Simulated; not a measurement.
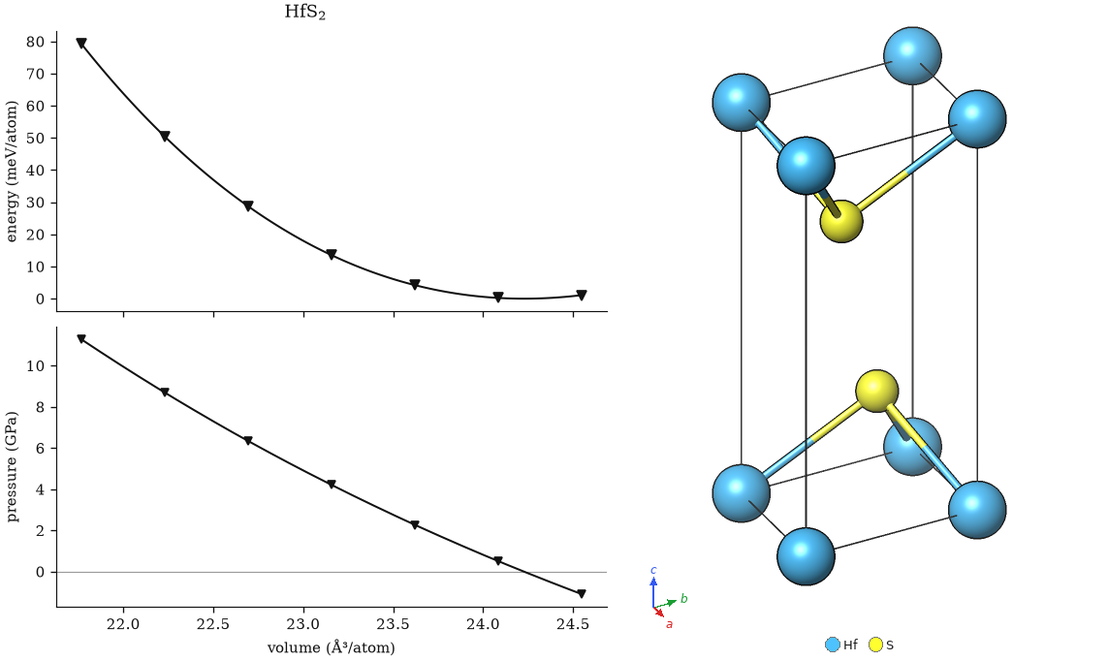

The plot gives the computed energy and pressure against volume for HfS₂, space group P-3m1 (No. 164). The conventional cell is drawn beside the plot.

Starting cell:
```
CELL_PARAMETERS angstrom
3.63966 0.00000 0.00000
-1.81983 3.15204 0.00000
0.00000 0.00000 6.05556
ATOMIC_POSITIONS crystal
Hf 0.00000 0.00000 0.00000
S 0.33333 0.66667 0.23605
S 0.66667 0.33333 0.76395
```

Computed with an electronic-structure code: plane-wave DFT, no spin polarisation; energies at scaled volumes of the given cell, shape and fractions fixed, counted from the fit's minimum, third-order Birch-Murnaghan fit. Level: RPBE.

- k mesh: 8×8×5
- occupations: Fermi–Dirac
- smearing width: 0.05 eV
- potentials: built-in PAW
- wave cutoff: 420 eV
- density cutoff: 1680 eV

### Give the fitted equation-of-state parameters.

A third-order Birch–Murnaghan fit gives V0 = 24.23 Å³/atom, B0 = 85.2 GPa and B′ = 4.0.

### Read off the course of the pressure.

It falls from 11.27 GPa at volume 21.77 Å³/atom to −1.09 GPa at 24.55 Å³/atom, and changes sign near 24.23 Å³/atom.

Note: the functional was run on potentials made for another functional; the atomic fractions, and in a volume scan the shape, are frozen while scaling, which makes layered, chain and framework solids too stiff.

The RPBE equation of state behind this (3 atoms in its input) needed 13 s of wall time on 2 threads of Arm Neoverse V2. The host was shared, so the time is rough. The program was a development build.
